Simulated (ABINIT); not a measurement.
## Run report: AlIr, phonon bands calculation (part 1 of 4)

AlIr (Pm-3m, 2 atoms in the cell), computed with Kohn-Sham DFT of a periodic cell, LDA, PseudoDojo NC SR LDA v0.4.1 standard, no spin polarisation (ABINIT 10.8.3).

The structure derives from a Materials Project entry.

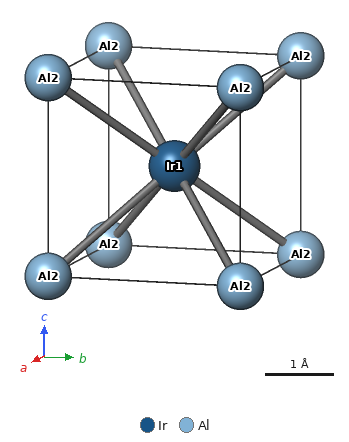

Figure 1. The structure as given in the input (ball-and-stick view of the cell of the calculation, seen slightly off an axis; atoms are numbered from 1 in the order of the input). An atom can appear more than once, as a periodic image. Near neighbours in the periodic cell (some may lie outside the picture): Ir has 8 Al at 2.59 Å; Al has 8 Ir at 2.59 Å.

## Summary

```csv
quantity,value
outcome,converged
space group (tolerance 0.01 Å),Pm-3m (221)
electrons treated,20
free energy,−3194.4453 eV
Fermi energy,14.385 eV
gap on the k-point mesh,none (metallic)
pressure,−8.01 GPa
largest force (length of the vector),under 0.001 eV/Å
hardware,"4 threads of Intel Xeon (Granite Rapids), 32 GiB of memory available, shared host"
wall time,4 min (CPU time 16 min)
peak memory,0.6 GiB
```

Further notes kept with the run: chneut/=0 not allowed with q/=0 => chneut reset to 0 locally; asr/=0 not allowed with q/=0 => asr reset to 0 locally. Points of doubt noted for this run: cutoff too low for stress; k mesh coarse for metal response. Spin–orbit coupling is left out, which matters for Ir. The cell is under a tension of 8.0 GPa at this level, so it is not at its volume of zero pressure.

## The input
```
ndtset 5

pp_dirpath "./"
pseudos "Ir.upf, Al.upf"

acell 2.99455485 2.99455485 2.99455485 Angstrom
rprim
     1.0000000000     0.0000000000     0.0000000000
     0.0000000000     1.0000000000     0.0000000000
     0.0000000000     0.0000000000     1.0000000000
ntypat 2
znucl 77 13
natom 2
typat 1 2
xred
            1/2            1/2            1/2
            0.0            0.0            0.0

ecut 26.0

ngkpt 8 8 8
nshiftk 1
shiftk 0.0 0.0 0.0

ixc 7

nband 18
occopt 3
tsmear 0.136 eV

nstep 80

prteig 0
prtebands 0
prtwf 0
prtden 0
prtpot 0

kptopt1 1
tolvrs1 1.0e-15
prtwf1 1
tolwfr1 1.0e-14
nbdbuf1 4
nline1 6

rfphon2 1
rfatpol2 1 2
rfdir2 1 1 1
getwfk2 1
kptopt2 2
nqpt2 1
qpt2 0.0 0.0 0.0
tolvrs2 1.0e-8

rfphon3 1
rfatpol3 1 2
rfdir3 1 1 1
getwfk3 1
kptopt3 3
nqpt3 1
qpt3 1/2 0.0 0.0
tolvrs3 1.0e-8

rfphon4 1
rfatpol4 1 2
rfdir4 1 1 1
getwfk4 1
kptopt4 3
nqpt4 1
qpt4 1/2 1/2 0.0
tolvrs4 1.0e-8

rfphon5 1
rfatpol5 1 2
rfdir5 1 1 1
getwfk5 1
kptopt5 3
nqpt5 1
qpt5 1/2 1/2 1/2
tolvrs5 1.0e-8
```

## File mrgddb.in
```
merged_DDB
AlIr
5
runo_DS1_DDB
runo_DS2_DDB
runo_DS3_DDB
runo_DS4_DDB
runo_DS5_DDB
```

## File anaddb.abi
```
ddb_filepath "merged_DDB"
output_file "anaddb.abo"
outdata_prefix "ana"
asr 2
chneut 0
dipdip 0
dieflag 0
enunit 0
ifcflag 1
brav 1
ngqpt 2 2 2
nqshft 1
q1shft 0.0 0.0 0.0
nqpath 6
ndivsm 6
qpath
     0.0000000000     0.0000000000     0.0000000000
     0.0000000000     0.5000000000     0.0000000000
     0.5000000000     0.5000000000     0.0000000000
     0.0000000000     0.0000000000     0.0000000000
     0.5000000000     0.5000000000     0.5000000000
     0.0000000000     0.5000000000     0.0000000000
prtdos 2
ng2qpt 20 20 20
dosdeltae 2.0e-5
```

Run as:
```bash
mpirun --bind-to none -np 4 abinit run.abi > log 2>&1
mrgddb < mrgddb.in > mrgddb.log 2>&1
anaddb anaddb.abi > anaddb.log 2>&1
```

## Log
```
.Version 10.8.3 of ABINIT
 DATASET    1 : space group Pm -3 m (#221); Bravais cP (primitive cubic)
================================================================================
 Values of the parameters that define the memory need for DATASET  1.
     intxc =       0    ionmov =       0      iscf =       7    lmnmax =       8
     lnmax =       8     mgfft =      27  mpssoang =       4    mqgrid =    3001
     natom =       2  nloc_mem =       1    nspden =       1   nspinor =       1
    nsppol =       1      nsym =      48    n1xccc =    2501    ntypat =       2
    occopt =       3   xclevel =       1
       mpw =        1165          nfft =       19683          nkpt =          35
================================================================================
================================================================================

 DATASET    2 : space group Pm -3 m (#221); Bravais cP (primitive cubic)
================================================================================
 Values of the parameters that define the memory need for DATASET  2 (RF).
     intxc =       0      iscf =       7    lmnmax =       8     lnmax =       8
     mgfft =      27  mpssoang =       4    mqgrid =    3001     natom =       2
  nloc_mem =       1    nspden =       1   nspinor =       1    nsppol =       1
      nsym =      48    n1xccc =    2501    ntypat =       2    occopt =       3
   xclevel =       1
      nfft =       19683          nkpt =         260
================================================================================
================================================================================

 DATASET    3 : space group Pm -3 m (#221); Bravais cP (primitive cubic)
================================================================================
 Values of the parameters that define the memory need for DATASET  3 (RF).
     intxc =       0      iscf =       7    lmnmax =       8     lnmax =       8
     mgfft =      27  mpssoang =       4    mqgrid =    3001     natom =       2
  nloc_mem =       1    nspden =       1   nspinor =       1    nsppol =       1
      nsym =      48    n1xccc =    2501    ntypat =       2    occopt =       3
   xclevel =       1
      nfft =       19683          nkpt =         512
================================================================================
================================================================================

 DATASET    4 : space group Pm -3 m (#221); Bravais cP (primitive cubic)
================================================================================
 Values of the parameters that define the memory need for DATASET  4 (RF).
     intxc =       0      iscf =       7    lmnmax =       8     lnmax =       8
     mgfft =      27  mpssoang =       4    mqgrid =    3001     natom =       2
  nloc_mem =       1    nspden =       1   nspinor =       1    nsppol =       1
      nsym =      48    n1xccc =    2501    ntypat =       2    occopt =       3
   xclevel =       1
      nfft =       19683          nkpt =         512
================================================================================
================================================================================

 DATASET    5 : space group Pm -3 m (#221); Bravais cP (primitive cubic)
================================================================================
 Values of the parameters that define the memory need for DATASET  5 (RF).
     intxc =       0      iscf =       7    lmnmax =       8     lnmax =       8
     mgfft =      27  mpssoang =       4    mqgrid =    3001     natom =       2
  nloc_mem =       1    nspden =       1   nspinor =       1    nsppol =       1
      nsym =      48    n1xccc =    2501    ntypat =       2    occopt =       3
   xclevel =       1
      nfft =       19683          nkpt =         512
================================================================================
================================================================================

--------------------------------------------------------------------------------
------------- Echo of variables that govern the present computation ------------
--------------------------------------------------------------------------------
 -outvars: echo values of preprocessed input variables --------
            acell      5.6588885355E+00  5.6588885355E+00  5.6588885355E+00 Bohr
              amu      1.92220000E+02  2.69815390E+01
             ecut      2.60000000E+01 Hartree
           getwfk1          0
           getwfk2          1
           getwfk3          1
           getwfk4          1
           getwfk5          1
                       outvar_i_n : Printing only first  50 k-points.
              ixc           7
           jdtset        1    2    3    4    5
                       outvar_i_n : Printing only first  50 k-points.
           kptopt1          1
           kptopt2          2
           kptopt3          3
           kptopt4          3
           kptopt5          3
         kptrlatt        8    0    0      0    8    0      0    0    8
          kptrlen      4.52711083E+01
            natom           2
            nband1         18
            nband2         18
            nband3         18
            nband4         18
            nband5         18
           nbdbuf1          4
           nbdbuf2          2
           nbdbuf3          2
           nbdbuf4          2
           nbdbuf5          2
           ndtset           5
            ngfft          27      27      27
             nkpt1         35
             nkpt2        260
             nkpt3        512
             nkpt4        512
             nkpt5        512
            nline1          6
            nline2          4
            nline3          4
            nline4          4
            nline5          4
             nqpt1          0
             nqpt2          1
             nqpt3          1
             nqpt4          1
             nqpt5          1
            nstep          80
             nsym          48
           ntypat           2
                       prtocc : prtvol=0, do not print more k-points.
                       prtocc : prtvol=0, do not print more k-points.
                       prtocc : prtvol=0, do not print more k-points.
                       prtocc : prtvol=0, do not print more k-points.
           occopt           3
        optdriver1          0
        optdriver2          1
        optdriver3          1
        optdriver4          1
        optdriver5          1
           prtden           0
        prtebands           0
           prteig           0
            prtwf1          1
            prtwf2          0
            prtwf3          0
            prtwf4          0
            prtwf5          0
              qpt1     0.00000000E+00  0.00000000E+00  0.00000000E+00
              qpt2     0.00000000E+00  0.00000000E+00  0.00000000E+00
              qpt3     5.00000000E-01  0.00000000E+00  0.00000000E+00
              qpt4     5.00000000E-01  5.00000000E-01  0.00000000E+00
              qpt5     5.00000000E-01  5.00000000E-01  5.00000000E-01
           rfphon1          0
           rfphon2          1
           rfphon3          1
           rfphon4          1
           rfphon5          1
          spgroup         221
           tolvrs1     1.00000000E-15
           tolvrs2     1.00000000E-08
           tolvrs3     1.00000000E-08
           tolvrs4     1.00000000E-08
           tolvrs5     1.00000000E-08
           tolwfr1     1.00000000E-14
           tolwfr2     0.00000000E+00
           tolwfr3     0.00000000E+00
           tolwfr4     0.00000000E+00
           tolwfr5     0.00000000E+00
           tsmear      4.99790782E-03 Hartree
            typat      1  2
                       outvars : Printing only first  50 k-points.
           xangst      1.4972774250E+00  1.4972774250E+00  1.4972774250E+00
                       0.0000000000E+00  0.0000000000E+00  0.0000000000E+00
            xcart      2.8294442678E+00  2.8294442678E+00  2.8294442678E+00
                       0.0000000000E+00  0.0000000000E+00  0.0000000000E+00
             xred      5.0000000000E-01  5.0000000000E-01  5.0000000000E-01
                       0.0000000000E+00  0.0000000000E+00  0.0000000000E+00
            znucl       77.00000   13.00000

================================================================================

 chkinp: Checking input parameters for consistency, jdtset=   1.

 chkinp: Checking input parameters for consistency, jdtset=   2.

 chkinp: Checking input parameters for consistency, jdtset=   3.

 chkinp: Checking input parameters for consistency, jdtset=   4.

 chkinp: Checking input parameters for consistency, jdtset=   5.

================================================================================
== DATASET  1 ==================================================================

--- !DatasetInfo
iteration_state: {dtset: 1, }
dimensions: {natom: 2, nkpt: 35, mband: 18, nsppol: 1, nspinor: 1, nspden: 1, mpw: 1165, }
cutoff_energies: {ecut:  26.0, pawecutdg:  -1.0, }
electrons: {nelect:   2.00000000E+01, charge:   0.00000000E+00, occopt:   3.00000000E+00, tsmear:   4.99790782E-03, }
meta: {optdriver: 0, ionmov: 0, optcell: 0, iscf: 7, paral_kgb: 0, }
...

 Exchange-correlation functional for the present dataset will be:
  LDA: Perdew-Wang 92 LSD fit to Ceperley-Alder data - ixc=7
  J.P.Perdew and Y.Wang, PRB 45, 13244 (1992)

 Real(R)+Recip(G) space primitive vectors, cartesian coordinates (Bohr,Bohr^-1):
 R(1)=  5.6588885  0.0000000  0.0000000  G(1)=  0.1767131  0.0000000  0.0000000
 R(2)=  0.0000000  5.6588885  0.0000000  G(2)=  0.0000000  0.1767131  0.0000000
 R(3)=  0.0000000  0.0000000  5.6588885  G(3)=  0.0000000  0.0000000  0.1767131
 Unit cell volume ucvol=  1.8121470E+02 bohr^3
 Angles (23,13,12)=  9.00000000E+01  9.00000000E+01  9.00000000E+01 degrees

 getcut: wavevector=  0.0000  0.0000  0.0000  ngfft=  27  27  27
         ecut(hartree)=     26.000   => boxcut(ratio)=   2.00166

--- Pseudopotential description ------------------------------------------------
- pspini: atom type   1  psp file is ./Ir.upf
  77.00000  17.00000  180309                  znucl, zion, pspdat
12 -1012 3 -1 1296                            pspcod,pspxc,lmax,lloc,mmax
     nproj     2     2     2     2

- pspini: atom type   2  psp file is ./Al.upf
  13.00000   3.00000  180309                  znucl, zion, pspdat
12 -1012 2 -1 1854                            pspcod,pspxc,lmax,lloc,mmax
     nproj     2     2     2     0

   5.62738542E+02                                ecore*ucvol(ha*bohr**3)
--------------------------------------------------------------------------------

================================================================================

--- !BeginCycle
iteration_state: {dtset: 1, }
solver: {iscf: 7, nstep: 80, nline: 6, wfoptalg: 0, }
tolerances: {tolwfr: 1.00E-14, tolvrs: 1.00E-15, }
...

     iter   Etot(hartree)      deltaE(h)  residm     vres2
 ETOT  1  -117.35077040535    -1.174E+02 8.779E-02 5.775E+00
 ETOT  2  -117.39289038644    -4.212E-02 6.855E-07 1.990E+00
 ETOT  3  -117.39305817057    -1.678E-04 3.895E-05 1.366E+00
 ETOT  4  -117.39369979714    -6.416E-04 8.230E-06 2.495E-03
 ETOT  5  -117.39370048423    -6.871E-07 3.839E-08 1.831E-04
 ETOT  6  -117.39370056724    -8.302E-08 1.111E-09 6.836E-07
 ETOT  7  -117.39370056758    -3.334E-10 4.073E-12 2.211E-10
 ETOT  8  -117.39370056758    -5.571E-12 9.991E-15 2.671E-11
 ETOT  9  -117.39370056758     3.070E-12 9.975E-15 9.574E-13
 ETOT 10  -117.39370056758    -3.837E-13 9.922E-15 8.447E-14
 ETOT 11  -117.39370056758    -4.391E-12 9.995E-15 1.448E-16

 At SCF step   11  max residual=  9.99E-15 < tolwfr=  1.00E-14 AND vres2   =  1.45E-16 < tolvrs=  1.00E-15 =>converged.

 Cartesian components of stress tensor (hartree/bohr^3)
  sigma(1 1)=  2.72110317E-04  sigma(3 2)=  0.00000000E+00
  sigma(2 2)=  2.72110317E-04  sigma(3 1)=  0.00000000E+00
  sigma(3 3)=  2.72110317E-04  sigma(2 1)=  0.00000000E+00

--- !ResultsGS
iteration_state: {dtset: 1, }
comment   : Summary of ground state results
lattice_vectors:
- [  5.6588885,   0.0000000,   0.0000000, ]
- [  0.0000000,   5.6588885,   0.0000000, ]
- [  0.0000000,   0.0000000,   5.6588885, ]
lattice_lengths: [   5.65889,    5.65889,    5.65889, ]
lattice_angles: [ 90.000,  90.000,  90.000, ] # degrees, (23, 13, 12)
lattice_volume:   1.8121470E+02
convergence: {deltae: -4.391E-12, res2:  1.448E-16, residm:  9.995E-15, diffor: null, }
etotal    :  -1.17393701E+02
entropy   :   0.00000000E+00
fermie    :   5.28622254E-01
cartesian_stress_tensor: # hartree/bohr^3
- [  2.72110317E-04,   0.00000000E+00,   0.00000000E+00, ]
- [  0.00000000E+00,   2.72110317E-04,   0.00000000E+00, ]
- [  0.00000000E+00,   0.00000000E+00,   2.72110317E-04, ]
pressure_GPa:  -8.0058E+00
xred      :
- [  5.0000E-01,   5.0000E-01,   5.0000E-01, Ir]
- [  0.0000E+00,   0.0000E+00,   0.0000E+00, Al]
cartesian_forces: # hartree/bohr
- [ -0.00000000E+00,  -0.00000000E+00,  -0.00000000E+00, ]
- [ -0.00000000E+00,  -0.00000000E+00,  -0.00000000E+00, ]
force_length_stats: {min:   0.00000000E+00, max:   0.00000000E+00, mean:   0.00000000E+00, }
...

 Integrated electronic density in atomic spheres:
 ------------------------------------------------
 Atom  Sphere_radius  Integrated_density
    1        2.00000         13.47029752
    2        2.00000          1.02774821
================================================================================

 ----iterations are completed or convergence reached----

 Mean square residual over all n,k,spin=   48.217E-16; max=  99.946E-16
 reduced coordinates (array xred) for    2 atoms
       0.500000000000      0.500000000000      0.500000000000
       0.000000000000      0.000000000000      0.000000000000
 rms dE/dt=  0.0000E+00; max dE/dt=  0.0000E+00; dE/dt below (all hartree)
    1       0.000000000000      0.000000000000      0.000000000000
    2       0.000000000000      0.000000000000      0.000000000000

 cartesian coordinates (angstrom) at end:
    1      1.49727742500000     1.49727742500000     1.49727742500000
    2      0.00000000000000     0.00000000000000     0.00000000000000

 cartesian forces (hartree/bohr) at end:
    1     -0.00000000000000    -0.00000000000000    -0.00000000000000
    2     -0.00000000000000    -0.00000000000000    -0.00000000000000
 frms,max,avg= 0.0000000E+00 0.0000000E+00   0.000E+00  0.000E+00  0.000E+00 h/b
```
